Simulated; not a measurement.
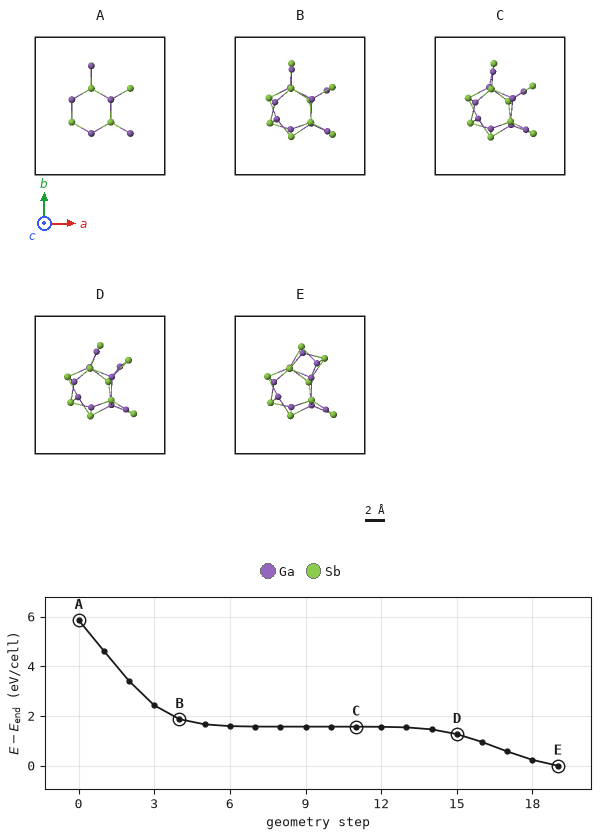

Frames of a relaxation of a wire of composition GaSb, marked on the history of the run. Style: ball-and-stick. Shown: the cell of the calculation, with the vacuum cut short (origin shifted), along the c axis.

Case: wire along [0 0 1], 18 atoms a period.

Computed with an electronic-structure code, DFT PBEsol, scalar-relativistic, plane waves, PAW.

Input file:
```yaml
crystal:
  lattice:
    - [15.5, 0.0, 0.0]
    - [0.0, 16.8, 0.0]
    - [0.0, 0.0, 7.1008635771]
  atoms:
    - { symbol: Ga, position: [0.4305627497, 0.2780753448, 0.5005043785], spin: 0.3 }
    - { symbol: Ga, position: [0.2916882492, 0.5, 0.5005043785], spin: 0.3 }
    - { symbol: Ga, position: [0.7083117508, 0.2780753448, 0.5005043785], spin: 0.3 }
    - { symbol: Ga, position: [0.5694372503, 0.5, 0.5005043785], spin: 0.3 }
    - { symbol: Ga, position: [0.4305627497, 0.7219246552, 0.5005043785], spin: 0.3 }
    - { symbol: Ga, position: [0.2916882492, 0.3520502299, 0.0005043785], spin: 0.3 }
    - { symbol: Ga, position: [0.5694372503, 0.3520502299, 0.0005043785], spin: 0.3 }
    - { symbol: Ga, position: [0.4305627497, 0.5739748851, 0.0005043785], spin: 0.3 }
    - { symbol: Ga, position: [0.7083117508, 0.5739748851, 0.0005043785], spin: 0.3 }
    - { symbol: Sb, position: [0.4305627497, 0.2780753448, 0.8743956215], spin: 0.3 }
    - { symbol: Sb, position: [0.2916882492, 0.5, 0.8743956215], spin: 0.3 }
    - { symbol: Sb, position: [0.7083117508, 0.2780753448, 0.8743956215], spin: 0.3 }
    - { symbol: Sb, position: [0.5694372503, 0.5, 0.8743956215], spin: 0.3 }
    - { symbol: Sb, position: [0.4305627497, 0.7219246552, 0.8743956215], spin: 0.3 }
    - { symbol: Sb, position: [0.2916882492, 0.3520502299, 0.3743956215], spin: 0.3 }
    - { symbol: Sb, position: [0.5694372503, 0.3520502299, 0.3743956215], spin: 0.3 }
    - { symbol: Sb, position: [0.4305627497, 0.5739748851, 0.3743956215], spin: 0.3 }
    - { symbol: Sb, position: [0.7083117508, 0.5739748851, 0.3743956215], spin: 0.3 }
basis:
  ecutwfc: 420
kpoints:
  mp_grid: { grid: [1, 1, 8] }
hamiltonian:
  xc: pbesol
scf:
  occupations: { method: gaussian, width: 0.05 }
  lower_state_search: "off"
output:
  forces: true
  stress: true
  eigenvalues: true
  populations: true
  write_density: true
  write_potential: true
  elf: true
  volumetric_format: npy
magnetization:
  spin_polarized: true
relax:
  adjacent_minimum: "off"
  f_tol: 0.02
  max_steps: 45
  cell: { fix: [a, b, alpha, beta, gamma], stress_tol: 0.03 }
```

Command:
```bash
dft run input.yaml --threads 4 --pin off --max-ram 11264MiB --backend cpu --events-out ev --progress --plain --runs-dir out
```

Q: Describe the path.

A: The run was cut off at its time limit before the relaxation converged, so the last structure is only a point on the way. The energy falls by 5.861 eV per cell of the calculation in 19 geometry steps. The largest force component goes from 0.74 to 0.38 eV/Å. The largest moves relative to the centre of the atoms, 1.58 Å, are those of Ga5 and Ga9. By element the largest moves are Ga 1.58 Å, Sb 1.19 Å. Along the periodic axis the drawn cell goes c 7.101 → 6.837 Å (−3.7 %). Some distances before and after: Ga9–Sb14 5.051 → 2.654 Å, Ga5–Sb18 5.051 → 2.688 Å, Ga3–Sb12 2.655 → 2.426 Å, Ga8–Sb17 2.655 → 2.752 Å. New near contacts form, among them: Ga5–Sb18 (5.05 → 2.69 Å), Ga9–Sb14 (5.05 → 2.65 Å). Among the angles between lasting bonds that change: Sb12–Ga3–Sb16 109.8° → 157.6°, Ga4–Sb17–Ga5 109.1° → 66.1°, Ga3–Sb12–Ga7 109.8° → 70.7°. The program noted that the starting moments weren't kept. Cost: 63 min on 4 threads of Intel(R) Xeon(R) Processor @ 2.70GHz, on a shared host, peak memory 6.1 GiB. From step 0 to 4: Ga6 moves most (0.64 Å), energy −3.989 eV per cell of the calculation. From step 4 to 11: Ga9 moves most (0.37 Å), energy −0.303 eV per cell of the calculation. From step 11 to 15: Sb14 moves most (0.78 Å), energy −0.298 eV per cell of the calculation. From step 15 to 19: Ga5 moves most (0.71 Å), energy −1.271 eV per cell of the calculation.

| step | E − E(0), meV/atom | largest force component, eV/Å |
| --- | --- | --- |
| 0 | 0.00 | 0.7381 |
| 1 | -68.71 | 0.8113 |
| 2 | -136.20 | 0.8458 |
| 3 | -190.59 | 0.7044 |
| 4 | -221.62 | 0.3989 |
| 5 | -233.22 | 0.3345 |
| 6 | -237.19 | 0.2678 |
| 7 | -238.23 | 0.0510 |
| 8 | -238.32 | 0.0201 |
| 9 | -238.35 | 0.0196 |
| 10 | -238.39 | 0.0157 |
| 11 | -238.45 | 0.0220 |
| 12 | -238.71 | 0.0842 |
| 13 | -239.99 | 0.1784 |
| 14 | -244.41 | 0.3054 |
| 15 | -255.01 | 0.5245 |
| 16 | -272.63 | 0.6367 |
| 17 | -293.86 | 0.9722 |
| 18 | -312.71 | 0.9078 |
| 19 | -325.63 | 0.3831 |
